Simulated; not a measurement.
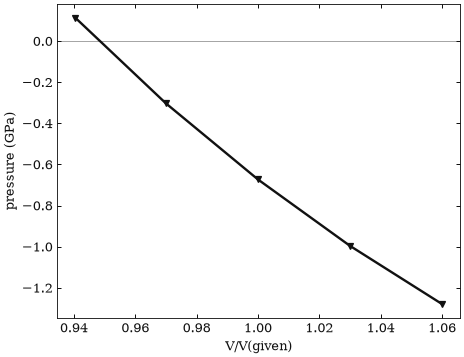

Plotted: pressure against V/V(given).

How it was computed, with an electronic-structure code: periodic Kohn-Sham DFT of a crystal at fixed atoms, scaled to the stated factor times the given cell; pressure positive in compression. Level: PBE.

### For which of these solids was it computed?
A. I, Fm-3m (No. 225), 35.2 Å³/atom
B. CdO, Fm-3m (No. 225), 12.9 Å³/atom
C. LaTe, Fm-3m (No. 225), 33.1 Å³/atom
D. Li, P6_3/mmc (No. 194), 21.3 Å³/atom

D, Li: pressure from −1.279 GPa to 0.113 GPa. The others give: LaTe, pressure from −1.433 GPa to 6.193 GPa; I, pressure from −1.113 GPa to 1.689 GPa; CdO, pressure from −1.6 GPa to 17.3 GPa.

For I, limits of the calculation: no spin-orbit coupling on heavy atoms.

For LaTe, limits of the calculation: no spin-orbit coupling on heavy atoms.

For Li, limits of the calculation: the atomic fractions, and in a volume scan the shape, are frozen while scaling, which makes layered, chain and framework solids too stiff.

Cost: 19 timed runs behind this took 2.2 to 65 s of wall time each (median 3.8 s), on one thread of Arm Neoverse V2 (where recorded). Some hosts were shared with other jobs. The program was a development build.
